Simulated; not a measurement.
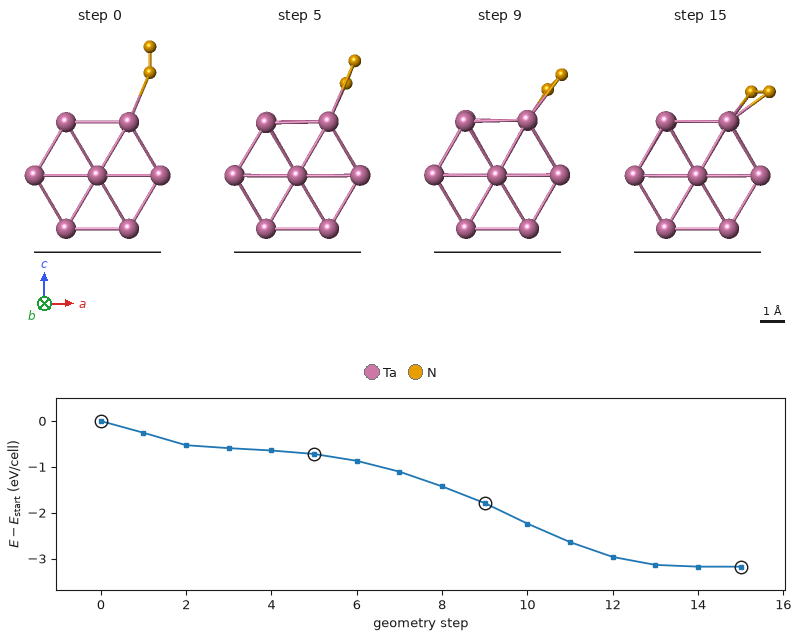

Frames of a constrained relaxation of a slab of composition Ta6N (cut from the Im-3m phase), marked on the history of the run. Style: ball-and-stick. Shown: the cell of the calculation, outlined in the plane, without the vacuum, along the b axis.

Case: N2 put at a hollow Ta-Ta-Ta site. The slab is the (1 1 0) face of Ta with N2 on it. 4 atoms are held fixed.

Theory: DFT PBE+D3(BJ), scalar-relativistic, plane waves, PAW. Set-up: plane-wave cutoff 420 eV; k-point mesh 6 × 6 × 1; occupations gaussian; smearing width 0.1 eV; no spin polarisation; dipole correction; atoms relaxed in a fixed cell; force threshold 0.03 eV/Å; at most 70 steps.

Describe the path.

An N atom moves most: 2.40 Å at 37° to the normal (−c side). Largest moves by element: N 2.40 Å, Ta 0.05 Å. The cell doesn't change. Some distances before and after: N–Ta 4.468 → 2.058 Å, N–Ta 3.697 → 2.211 Å, N–Ta 2.791 → 2.211 Å, N–Ta 2.625 → 2.057 Å. New near contacts form, among them: N–Ta (3.70 → 2.21 Å), N–Ta (4.47 → 2.06 Å). Among the angles between lasting bonds that change: Ta–N–N 139.4° → 72.5°, Ta–N–Ta 72.1° → 98.6°, Ta–N–Ta 63.3° → 83.4°. The energy falls by 3.174 eV per cell of the calculation in 15 geometry steps. Largest force component left free by the constraints: 3.5 eV/Å at the start, 0.016 eV/Å at the end. From step 0 to 5: an N atom moves most (0.70 Å), energy −0.717 eV per cell of the calculation. From step 5 to 9: an N atom moves most (0.78 Å), energy −1.071 eV per cell of the calculation. From step 9 to 15: an N atom moves most (0.92 Å), energy −1.386 eV per cell of the calculation.

| step | E − E(0), meV/atom | largest force component, eV/Å |
| --- | --- | --- |
| 0 | 0.00 | 3.5247 |
| 1 | -18.21 | 2.3847 |
| 2 | -37.63 | 2.3422 |
| 3 | -42.20 | 0.5966 |
| 4 | -45.85 | 0.3407 |
| 5 | -51.25 | 0.7816 |
| 6 | -61.91 | 1.0094 |
| 7 | -78.76 | 1.3200 |
| 8 | -101.71 | 1.5729 |
| 9 | -127.72 | 1.7365 |
| 10 | -159.63 | 1.6905 |
| 11 | -188.47 | 1.5653 |
| 12 | -211.56 | 1.0550 |
| 13 | -223.95 | 0.3902 |
| 14 | -226.69 | 0.0370 |
| 15 | -226.73 | 0.0157 |

Limits of the set-up: the periodic images lie only 5.7 Å apart, so the values are limited by the cell's size.

The PBE+D3(BJ) relaxation behind this (14 atoms in its input) took 10 min of wall time on 4 threads of Intel Xeon Platinum 8259CL (Skylake/Cascade Lake), with a peak memory of 2.1 GiB. The command was `dft run input.yaml --threads 4 --pin off --max-ram 10240MiB --backend cpu --events-out ev --progress --plain --runs-dir out`. The host was shared with other jobs. The program was a development build.
